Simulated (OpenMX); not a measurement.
## TiAs: 7 runs along one coordinate

System: TiAs (P6₃/mmc, 4 atoms in the cell).
Method: Kohn-Sham DFT of a periodic cell, PBE, OpenMX 2013 PBE set, no spin polarisation (OpenMX 3.8.5).

The 7 runs differ only in the geometry, by an even scaling of the cell at fixed fractional positions. The structure derives from a Materials Project entry.

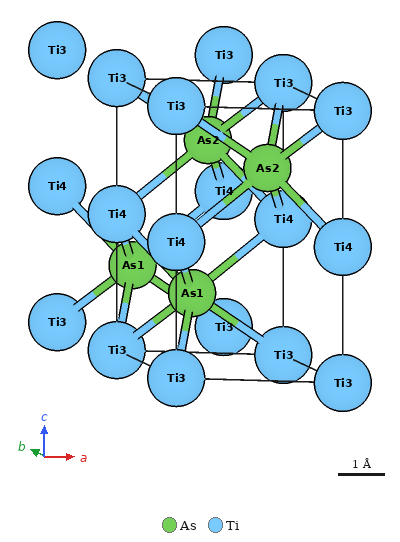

Figure 1. The structure of run 4 (ball-and-stick view of the cell of the calculation, repeated 1 × 2 × 1, seen slightly off an axis; atoms are numbered from 1 in the order of the input).

**Input of run 4**
```
System.CurrrentDirectory             ./
System.Name                          TiAs
DATA.PATH                            ./DFT_DATA13
level.of.stdout                      1
level.of.fileout                     0
Species.Number                       2
<Definition.of.Atomic.Species
  As  As7.0-s3p2d2           As_PBE13
  Ti  Ti7.0-s3p2d2           Ti_PBE13
Definition.of.Atomic.Species>

Atoms.Number                         4
Atoms.SpeciesAndCoordinates.Unit     FRAC
<Atoms.SpeciesAndCoordinates
    1  As    0.3333333333    0.6666666667    0.2500000000   7.500  7.500
    2  As    0.6666666667    0.3333333333    0.7500000000   7.500  7.500
    3  Ti    0.0000000000    0.0000000000    0.0000000000   6.000  6.000
    4  Ti    0.0000000000    0.0000000000    0.5000000000   6.000  6.000
Atoms.SpeciesAndCoordinates>

Atoms.UnitVectors.Unit               Ang
<Atoms.UnitVectors
     3.6801875022    0.0000000000    0.0000000000
    -1.8400937511    3.1871358676    0.0000000000
     0.0000000000    0.0000000000    6.0236670400
Atoms.UnitVectors>

scf.XcType                           GGA-PBE
scf.SpinPolarization                 off
scf.ElectronicTemperature            580.226
scf.energycutoff                     500.0
scf.maxIter                          100
scf.EigenvalueSolver                 band
scf.Kgrid                            9 9 5
scf.Mixing.Type                      rmm-diisk
scf.Init.Mixing.Weight               0.05
scf.Min.Mixing.Weight                0.001
scf.Max.Mixing.Weight                0.3
scf.Mixing.History                   25
scf.Mixing.StartPulay                8
scf.criterion                        1.0e-8
scf.stress.tensor                    on
MD.Type                              nomd
```

Command:
```bash
openmx TiAs.dat -nt 1 > TiAs.std
```

Lattice vectors (Å) and fractional positions of run 4:
```
   3.680188    0.000000    0.000000
  -1.840094    3.187136    0.000000
   0.000000    0.000000    6.023667
As  0.333333  0.666667  0.250000
As  0.666667  0.333333  0.750000
Ti  0.000000  0.000000  0.000000
Ti  0.000000  0.000000  0.500000
```

Run 3 has the same physical settings and fractional positions; its lattice vectors (Å) are:
```
   3.655488    0.000000    0.000000
  -1.827744    3.165745    0.000000
   0.000000    0.000000    5.983239
```

**Results, with one run withheld**

| run | volume per atom (Å³) | free energy per atom, from the lowest run given (meV) |
| --- | --- | --- |
| 1 | 16.603 | 35.27 |
| 2 | 16.957 | 16.93 |
| 3 | 17.310 | ? |
| 4 | 17.663 | 0.00 |
| 5 | 18.017 | 0.17 |
| 6 | 18.370 | 5.28 |
| 7 | 18.723 | 14.70 |

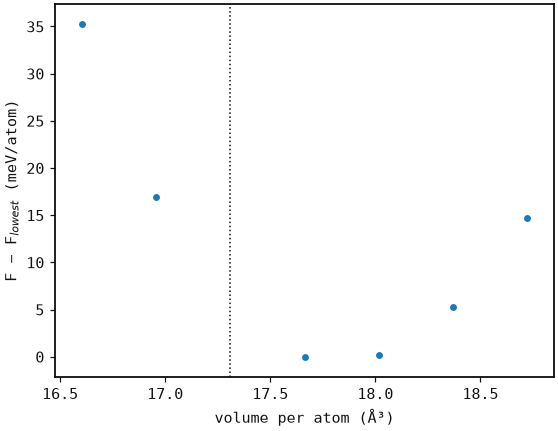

Figure 2. Free energy per atom of the runs given; the dotted line marks run 3.

What should run 3 give?

A cubic polynomial in V^(−2/3) (the Birch–Murnaghan form), fitted to the 6 runs given, misses them by at most 0.04 meV per atom. With x = V^(−2/3) − 0.14726 Å⁻², it reads F = −0.1714 + 1027.4 x + 6.9925e+05 x² + 1.1637e+06 x³ (meV per atom). At run 3 it gives 5.41 meV per atom, and the run itself gives 5.43. The fit has its minimum at 17.829 Å³ per atom, where V d²F/dV² gives 119 GPa. Cell shape and fractional positions are held, so this is the stiffness under even scaling; the relaxed bulk modulus wasn't computed.

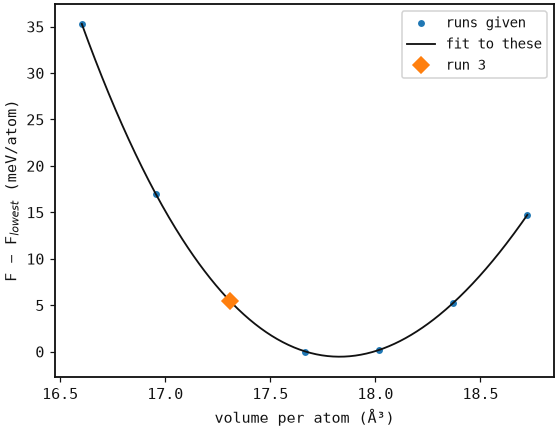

Figure 3. The fit and the withheld run.

**Some lines of the output (run 3)**
```
[...]
  Cell_Volume =    467.255115907811 (Bohr^3)
        Total energy (Hartree) at MD = 1
   kloop=0
   kloop=1
   kloop=202
```

Notes: Points of doubt noted for this run: few d functions beyond semicore. With a small basis of atomic orbitals these values can differ much from converged plane-wave results.

Time and hardware: 7 timed runs behind this (PBE single point; inputs of 4 atoms) took 3.5 to 4.3 min of wall time each (median 4 min), on one thread of Arm Neoverse V1. The hosts were shared, so the times are rough.
